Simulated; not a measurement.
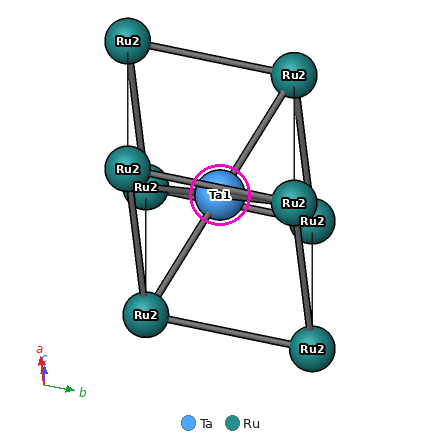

The system is TaRu (Cmmm, No. 65; 2 atoms in the cell); the picture shows the reference structure. Atom Ta1 is moved over a plane while all other atoms and the cell stay fixed (its periodic images move with it) (x along [1 0 0], y along [0 1 0], z along [0 0 1] of the conventional cell). The first coordinate is: shift of Ta1 along the Cartesian direction [1 1 0]; the second: shift of Ta1 along z. Grid: 5 × 5 points; 9 points were computed and 16 follow by symmetry. Points are written as (first, second). Energies are in eV per cell, from the lowest grid point. The reference cell is the one listed in the database, not relaxed at this level. The calculation used DFT PBEsol, scalar-relativistic, plane waves, PAW. Settings: cutoff 420 eV, k-mesh 18×18×12 in the order of the run's cell vectors, gaussian smearing 0.15 eV, no spin polarisation.

Its coordinates:

```xyz
2
Lattice="1.6541 -2.3416 0.0000 1.6541 2.3416 0.0000 0.0000 0.0000 4.1624" Properties=species:S:1:pos:R:3 pbc="T T T"
Ta    1.6541    0.0000    2.0812
Ru    0.0000    0.0000    0.0000
```

Range: shift of Ta1 along the Cartesian direction [1 1 0] from −0.6 to 0.6 Å; shift of Ta1 along z from −0.6 to 0.6 Å.

Question: What will the energy surface look like?

Answer: The lowest grid point is at (0.0 Å, 0.0 Å). It is the only kind of minimum in the scanned range. The highest grid point, (−0.6 Å, −0.6 Å), lies 3.15 eV above the lowest. Fitted over the points near the minimum, the curvatures are about 4.2 and 8.1 eV/Å² along the soft and the stiff direction.

```tsv
second ↓, first →	−0.6	−0.3	0.0	0.3	0.6
0.6	3.15	2.21	1.90	2.21	3.15
0.3	1.13	0.62	0.41	0.62	1.13
0.0	0.59	0.17	0.00	0.17	0.59
−0.3	1.13	0.62	0.41	0.62	1.13
−0.6	3.15	2.21	1.90	2.21	3.15
```

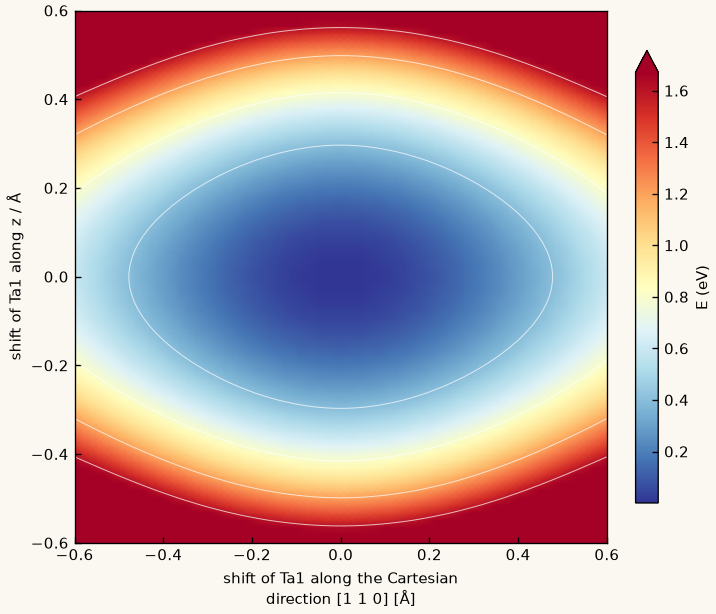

The picture shows a smooth colour map with a few white contour lines, one colour for all values above the top of the scale. Between grid points the surface is interpolated.
